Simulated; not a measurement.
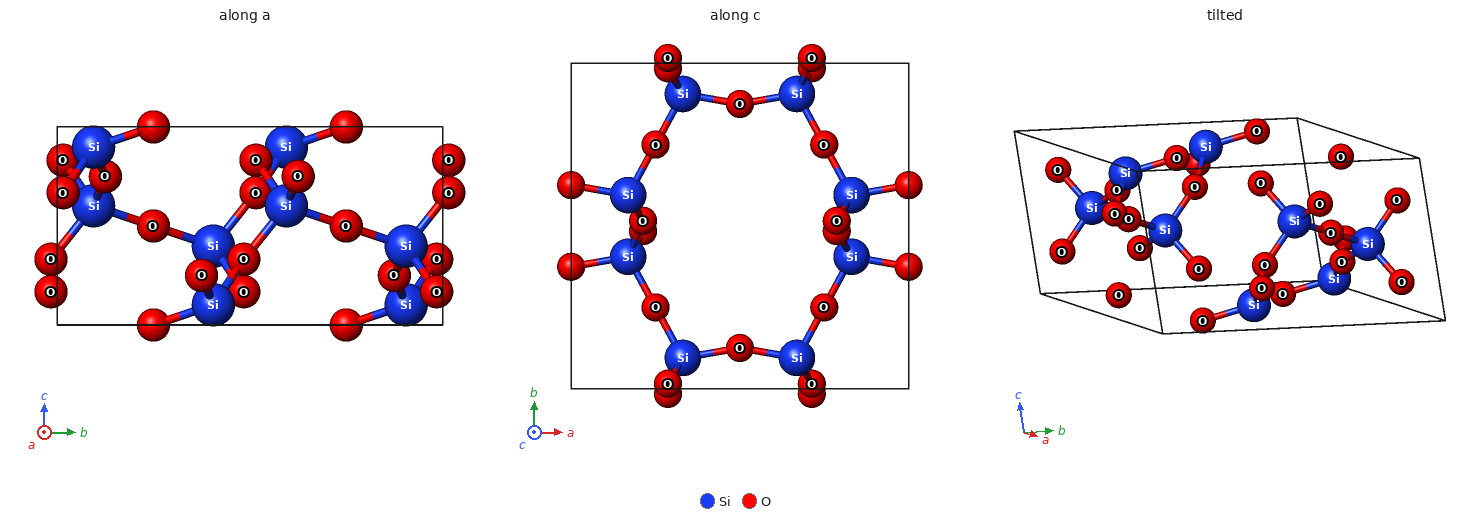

View along the a axis, along the c axis and slightly off an axis, drawn as a ball-and-stick model. The parallelepiped is the conventional unit cell.

Question: Which compound is drawn?

Answer: SiO₂. The cell holds 8 Si, 16 O, counting shared atoms by their share.

Question: Lattice type?

Answer: Base-centred monoclinic.

Question: Describe the environment of the O atoms.

Answer: Each O has two Si.

Question: What does the coordination shell of Si look like?

Answer: Each Si has four O in a tetrahedral arrangement.

Question: How far does the bonding extend?

Answer: The bonds build a three-dimensional framework.

Starting structure: a structure listed in the Materials Project. It was relaxed with DFT LDA, scalar-relativistic, plane waves, PAW under a constraint or pressure on the cell, so some stress remains.

Cost: the LDA cell relaxation behind this (12 atoms in its input) took 4.8 min (wall time) on 2 threads of Arm Neoverse V2, with a peak memory of 0.81 GiB. The host was shared with other jobs. The program was a development build.
